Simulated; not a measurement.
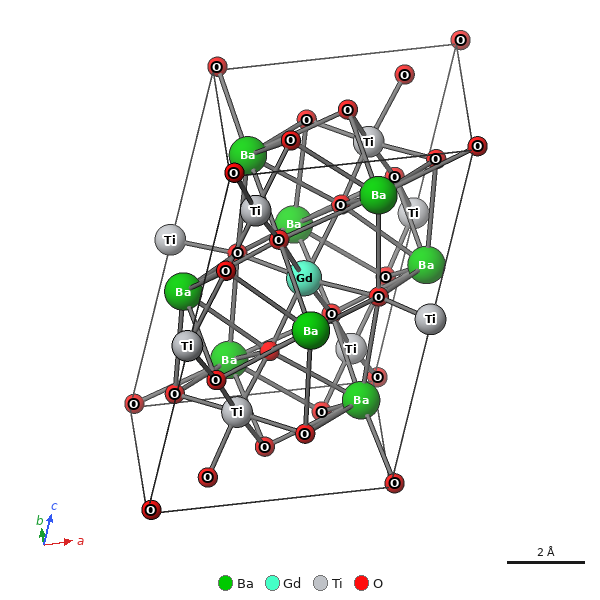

This ball-and-stick model is shown from a general direction. Thin lines show the supercell, with boundary atoms drawn in all their periodic places. The host is BaTiO₃, in a cell of 30 sites, and the cell is neutral.

> What defect is present?

Gadolinium on a titanium site (a substitutional impurity). It is bonded to six O in a distorted octahedral arrangement at about 2.2 to 2.3 Å.

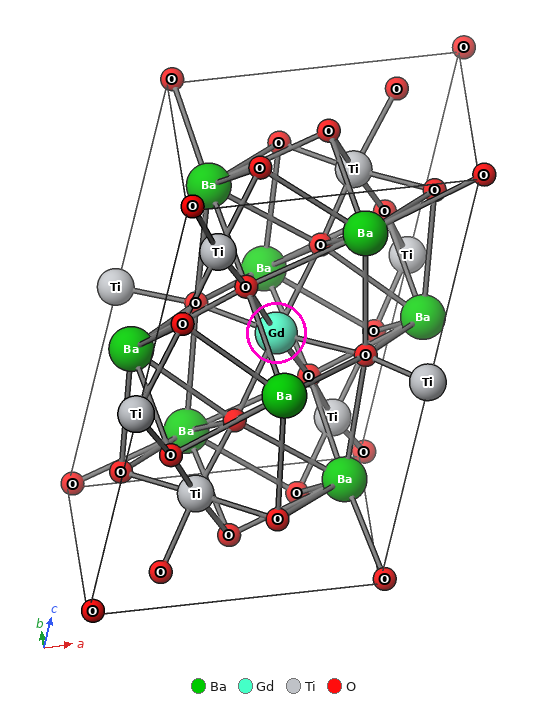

The same cell with a ring at the defect's site.

The atoms were relaxed in the host's cell with DFT PBE, scalar-relativistic, plane waves, PAW.

Run time: the PBE relaxation behind this (30 atoms in its input) needed 2.1 min (wall time) on 8 threads of Arm Neoverse V1, with a peak memory of 2 GiB. The machine was shared with other jobs. The program was a development build.
